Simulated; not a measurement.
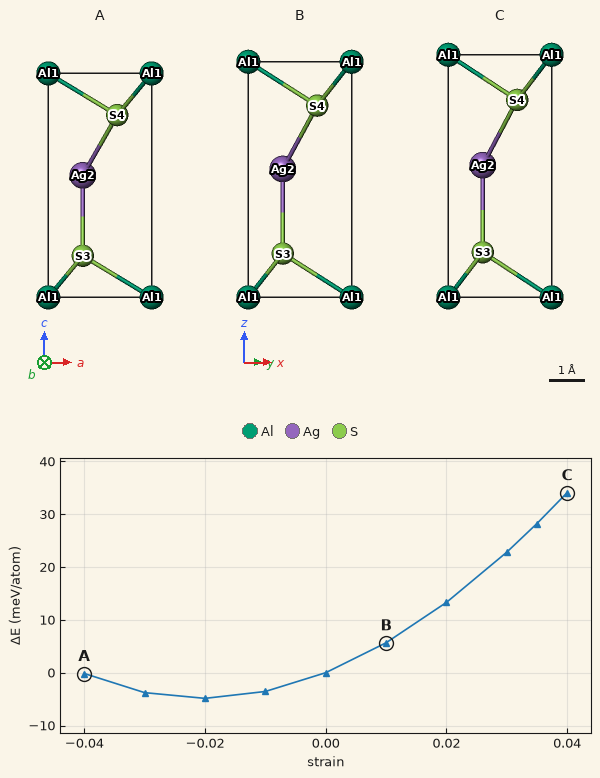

Energy scan for crystalline AlAgS₂ (P3m1), in which the cell is strained along z alone, with the atoms kept at their fractional coordinates. x, y and z are the Cartesian axes of the input. The lettered frames are marked on the plot. A ball-and-stick model of the cell of the calculation, repeated 1 × 3 × 1 with one cell outlined, seen along the b axis.

All numbers below come from an electronic-structure code, DFT LDA, scalar-relativistic, plane waves, PAW. (plane-wave cutoff 420 eV; k-point mesh 9 × 9 × 4; occupations gaussian; smearing width 0.05 eV; no spin polarisation). Energies (free energies at the smearing named) are counted from the cell as listed in its source, which wasn't relaxed.

Q: What does the scan show?

A: Of the computed points the lowest is at the strain −0.02, −4.9 meV/atom. The end points stand at −0.2 meV/atom (−0.04) and 34.1 meV/atom (0.04). The unrelaxed reference is under a pressure of −2.9 GPa, which tilts the curve. The distortion keeps the space group P3m1. At the strain −0.04 the cell of the drawing goes c 6.840 → 6.566 Å.

Timing: 10 of the runs behind this (LDA single point; inputs of 4 atoms) took 9.6 to 10 s of wall time each (median 9.7 s), on one thread (processor not recorded). The program was a development build.
